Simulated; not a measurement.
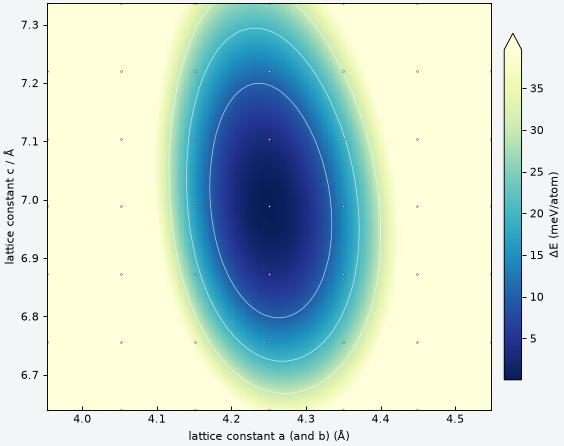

InAs (P6_3mc, No. 186; 4 atoms in the cell). The energy is mapped over the lattice constants a and c of the conventional cell. The first coordinate is: lattice constant a (and b); the second: lattice constant c. Nothing is relaxed (fractional coordinates fixed). The scan uses a 7 × 7 grid. Points are written as (first, second). Energies are in meV/atom, from the lowest grid point. 7 points of the grid have a gap on the k-mesh. All numbers below come from DFT LDA, scalar-relativistic, plane waves, PAW. Settings: cutoff 420 eV, k-mesh 12×12×6 in the order of the run's cell vectors, gaussian smearing 0.15 eV, no spin polarisation.

Drawn: a smooth colour map with a few white contour lines, dots at the grid points, one colour for all values above the top of the scale. Between grid points the surface is interpolated.

Where is the minimum, and how stiff is the well along each coordinate?

The interpolated minimum is at lattice constant a (and b) ≈ 4.250 Å, lattice constant c ≈ 6.988 Å. The curvatures there are about 12 eV/Å² and 2 eV/Å², with a cross term of about 0.78 eV/Å² (per cell of 4 atoms). Round the minimum the valley is somewhat tilted: raising lattice constant a (and b) shifts the best value of lattice constant c downwards (coupling k₁₂/√(k₁₁k₂₂) about 0.2).

PAW datasets: the set soft_1.

Timing: the run behind this (4 atoms in its input) took 13 min of wall time on 2 threads of Arm Neoverse V1. Launch command: `dft run input.yaml --threads 2 --pin off --max-ram 4096MiB --backend cpu --events-out ev --progress --plain --runs-dir out`. The host was shared, and the program was a development build.
